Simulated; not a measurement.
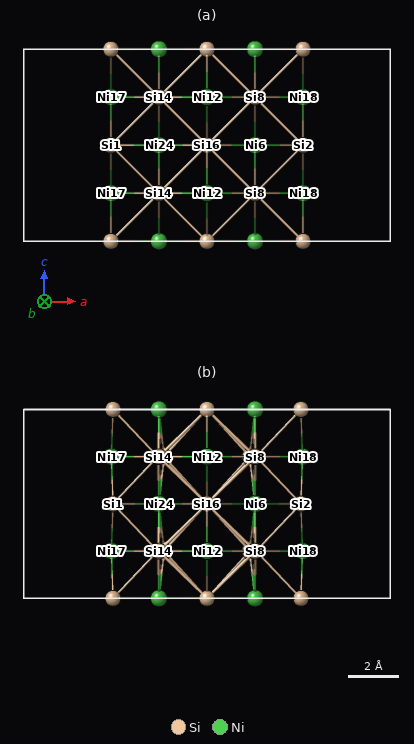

The structure of a wire of composition Si2Ni before (top) and after (bottom) a relaxation, at one scale.

A ball-and-stick model of the 2 repeat of the cell, with the vacuum cut short (origin shifted), seen along the b axis.

Case: wire along [1 1 0], 24 atoms a period.

These are results of an electronic-structure code, DFT PBE, scalar-relativistic, plane waves, PAW, not measurements. Set-up: plane-wave cutoff 420 eV; k-point mesh 1 × 1 × 14; occupations gaussian; smearing width 0.05 eV; no spin polarisation; cell relaxed at fixed a, b, alpha, beta, gamma; force threshold 0.02 eV/Å; at most 45 steps.

Question: Describe what moved and what it gained.

Answer: The largest moves relative to the centre of the atoms, 0.23 Å, are those of Si atoms. Largest moves by element: Si 0.23 Å, Ni 0.22 Å. Along the periodic axis the drawn cell goes c 7.703 → 7.573 Å (−1.7 %). Near-neighbour distances that change, for instance: Si–Si 2.723 → 2.556 Å, Ni–Si 2.359 → 2.226 Å, Si–Si 2.723 → 2.610 Å, Ni–Si 2.359 → 2.270 Å. Among the angles between lasting bonds that change: Ni–Si–Si 125.3° → 132.7°, Si–Ni–Si 109.5° → 115.7°, Si–Si–Si 90.0° → 95.5°. Over 4 accepted moves (6 points after the start) the energy falls by 0.785 eV per cell of the calculation. Largest force component: 1.6 eV/Å at the start, 0.0071 eV/Å at the end. The line search rejected the trial step at point 3 of the run, counted from 0. At 1 point the geometry stayed and the basis and grid were re-selected for the new cell (energy shift of 1.4 meV per cell of the calculation at most each time). The run took 8.1 min on 4 threads of Intel(R) Xeon(R) Processor @ 2.70GHz (shared host), peak memory 3.4 GiB.

Limits of the set-up: an element that often carries a moment was run without spin polarisation.
